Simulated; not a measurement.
# Mending a geometry relaxation on SnO

System: SnO (P4/nmm, 4 atoms in the cell).
Method of run A: DFT, PBE, plane waves, PAW.

The structure derives from a Materials Project entry. Text and figures count atoms from 1; the logs count them from 0 in places.

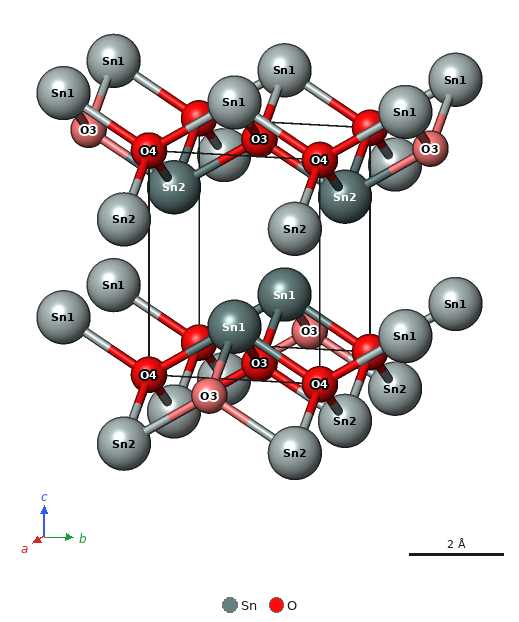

The starting structure (ball-and-stick view of the cell of the calculation, seen slightly off an axis; neighbours outside the cell are drawn fainter; atoms are numbered from 1 in the order of the input). An atom can appear more than once, as a periodic image.

Input file, run A:
```yaml
crystal:
  lattice:
    - [3.81369522, 0.0, 0.0]
    - [0.0, 3.81369522, 0.0]
    - [0.0, 0.0, 4.8869133]
  atoms:
    - { symbol: Sn, position: [0.0, 0.5, 0.23537386] }
    - { symbol: Sn, position: [0.5, 0.0, 0.76462614] }
    - { symbol: O, position: [0.5, 0.5, 0.0] }
    - { symbol: O, position: [0.0, 0.0, 0.0] }
basis:
  ecutwfc: 420
kpoints:
  mp_grid: { grid: [10, 10, 8] }
hamiltonian:
  xc: pbe
scf:
  occupationss: { method: gaussian, width: 0.01 }
  max_iter: 80
output:
  forces: true
  eigenvalues: true
  stress: true
relax:
  adjacent_minimum: "off"
  f_tol: 0.005
  max_steps: 80
  cell: { stress_tol: 0.05 }
```

Launched with:
```bash
dft run input.yaml --threads 4 --pin off --max-ram 10240MiB --backend cpu --events-out ev --progress --plain --runs-dir out
```

Hardware: 4 threads of Arm Neoverse V1, 24 GiB of memory available, shared host.

Output (run A):
```
Error: YAML parse error: error: line 18 column 3: unknown field `occupationss`, expected one of max_iter, algorithm, n_extra_bands, self_checks, convergence, lower_state_search, omitted_lower_state_checks, lower_solution_reach, mixing, occupations, eigensolver, initial_density, exx
  --> <input>:18:3
   |
16 |   xc: pbe
17 | scf:
18 |   occupationss: { method: gaussian, width: 0.01 }
   |   ^ unknown field `occupationss`, expected one of max_iter, algorithm, n_extra_bands, self_checks, convergence, lower_state_search, omitted_lower_state_checks, lower_solution_reach, mixing, occupations, eigensolver, initial_density, exx
19 |   max_iter: 80
20 | output:
   |
```

> Diagnose this run and give a change of the input that cures it.

The input was spoiled on purpose: a misspelt key (`scf.occupations`). The program refused the input: “YAML parse error: error: line 18 column 3: unknown field `occupationss`, expected one of max_iter, algorithm, n_extra_bands, self_checks, convergence, lower_state_search, omitted_lower_state_checks, lower_solution_reach, mixing, occupations, eigensolver, initial_density, exx --> <input>:18:3 | 16 | xc: pbe 17 | scf: …”

A run of the same system that converges differs from this input as follows (lines with − go, lines with + come):
```diff
-  occupationss: { method: gaussian, width: 0.01 }
-  max_iter: 80
+  occupations: { method: gaussian, width: 0.01 }
```

Output, shortened to warnings, some set-up lines, iterations and results (run B):
```
Basis set: ecut = 420 eV, 1409 PW (Γ), exchange–correlation on 54×54×72 points (8 copies of the dense FFT grid, shifted against one another)
Symmetry: 16 space group operations
k-points: 105 of 800
Initial density: superposition of atomic densities (neutral atoms: chi_scale 0, normalization atom), corrected by the library's trained network
[...]
SCF iter   1: F=—  HF=-13183.369659 eV  |F-HF|=—  |Δ(HF+E_count)|=         —  Δρ=1.44e-3  dr2=1.12e-3  ethr=1.77e-3  ⟨swp⟩=6.2  Hψ=11946  notcnv=0
SCF iter   2: F=—  HF=-13183.369337 eV  |F-HF|=—  |Δ(HF+E_count)|=   3.22e-4  Δρ=8.86e-4  dr2=3.50e-4  ethr=2.81e-6  ⟨swp⟩=2.3  Hψ=5904  notcnv=0
SCF iter   3: F=—  HF=-13183.369696 eV  |F-HF|=—  |Δ(HF+E_count)|=   3.59e-4  Δρ=2.81e-4  dr2=4.31e-5  ethr=8.75e-7  ⟨swp⟩=2.0  Hψ=5041  notcnv=0
SCF iter   4: F=—  HF=-13183.369706 eV  |F-HF|=—  |Δ(HF+E_count)|=   1.07e-5  Δρ=9.59e-5  dr2=6.03e-6  ethr=1.08e-7  ⟨swp⟩=3.0  Hψ=4771  notcnv=0
SCF iter   5: F=—  HF=-13183.369710 eV  |F-HF|=—  |Δ(HF+E_count)|=   4.02e-6  Δρ=1.15e-4  dr2=8.27e-6  ethr=1.51e-8  ⟨swp⟩=2.1  Hψ=4636  notcnv=0
[... 68 lines ...]
SCF iter   3: F=—  HF=-13183.405317 eV  |F-HF|=—  |Δ(HF+E_count)|=   2.99e-8  Δρ=2.68e-6  dr2=2.21e-9  ethr=2.49e-11  ⟨swp⟩=2.0  Hψ=3566  notcnv=0
SCF iter   4: F=—  HF=-13183.405317 eV  |F-HF|=—  |Δ(HF+E_count)|=   1.27e-9  Δρ=4.94e-7  dr2=1.12e-10  ethr=5.51e-12  ⟨swp⟩=2.0  Hψ=3570  notcnv=0
SCF iter   5: F=-13183.405317 eV  HF=-13183.405317 eV  |F-HF|=1.46e-11  |Δ(HF+E_count)|=  2.91e-11  Δρ=1.17e-7  dr2=1.37e-11  ethr=1.00e-12  ⟨swp⟩=5.1  Hψ=8796  notcnv=0
SCF 10 converged in 5 iterations: F = -13183.405317 eV  dr2 = 1.37e-11
relax step  10: F+E_penalty+E_count = -13183.40531749 eV  Δ(F+E_penalty+E_count) = -4.922e-4 eV  max|allowed force component| = 1.185e-4 eV/Å  Δτ_max = 0.0000 Å  P = +0.010 …
basis re-selected at this cell: Δ(F+E_penalty+E_count) = -4.922e-4 eV, ΔP = +0.002 GPa vs the last step (what re-selecting the basis moved, of the pressure what is left beyond the Pulay correction that the steps carried, after the strain that the cell walked since its last selection, with what the …
SCF converged after 5 iterations
Free energy (F): -13183.405317 eV
Harris-Foulkes:  -13183.405317 eV  (|F-HF|=1.46e-11)
Internal energy: -13183.405317 eV  (E = F + TS)
E sigma→0 (E₀):  -13183.405317 eV
Fermi energy:    8.989560 eV
--- Per-component energies (eV) ---
  E_band       = -222.927499
  E_kinetic    = 721.721569
  E_local      = -2895.725486  (includes V_loc(G=0)·N_el)
  E_nonlocal   = 31.773067
  E_hartree    = 1539.823242
  E_xc         = -912.426592
  E_vxc        = -379.787889  (∫ρ·V_xc dr)
  E_paw        = -8588.039172  (= ΣΔE_a)
  E_vpaw       = -780.559843  (= ΣTr[D̂ρ^β])
  E_aug_tail   = 0.004756  (compensation charges beyond the density's cutoff)
  E_ewald      = -3080.536701
  E_smearing   = -0.000000  (= −TS)
  E_closure    = -0.000000  (closes the sum)
  Σ components = -13183.405317   (vs F -13183.405317, Δ=0.00e0)
--- Forces (eV/Å), atoms counted from 1 ---
  atom   1  Sn     0.00000000     0.00000000    -0.00011848
  atom   2  Sn     0.00000000     0.00000000     0.00011848
  atom   3  O     -0.00000000     0.00000000     0.00000000
  atom   4  O      0.00000000     0.00000000     0.00000000
  max |Σ_I F_I| component: 1.36e-20 eV/Å
--- Stress (GPa, compression-positive) ---
        0.000916       0.000000       0.000000
        0.000000       0.000916       0.000000
        0.000000       0.000000       0.027661
  P = ⅓ Tr σ = 0.0098 GPa (0.098 kbar)
--- Relaxed structure (7 steps of the walk, 7 accepted, 3 SCFs on fresh bases) ---
  F+E_penalty+E_count = -13183.40531749 eV   max|allowed force component| = 1.185e-4 eV/Å   (the final SCF, on the basis selected at the relaxed cell)
  cell:  # Å, volume = 75.8085 Å³
    - [3.86826282270454, -1.6900288929557675e-34, 0.0]
    - [-1.6900288929557675e-34, 3.86826282270454, 0.0]
    - [0.0, 0.0, 5.066240076739332]
  atoms:
    - { symbol: Sn, position: [7.286551454795826e-36, 0.5, 0.2287756883491681] }
    - { symbol: Sn, position: [0.5, -1.9726704446147854e-37, 0.7712243116508318] }
    - { symbol: O, position: [0.5, 0.5, 4.926243382472214e-36] }
[...]
```

The two runs side by side:

| quantity | run A | run B |
| --- | --- | --- |
| outcome | refused | converged |
| free energy per atom (eV) | – | −3295.8513 |
| gap on the mesh (eV) | – | 0.50 |
| pressure (GPa) | – | 0.01 |
| volume per atom (Å³) | – | 18.95 |
| largest force (eV/Å) | – | 0.000 |
| SCF iterations | – | 58 |
| irreducible k-points | – | 105 |
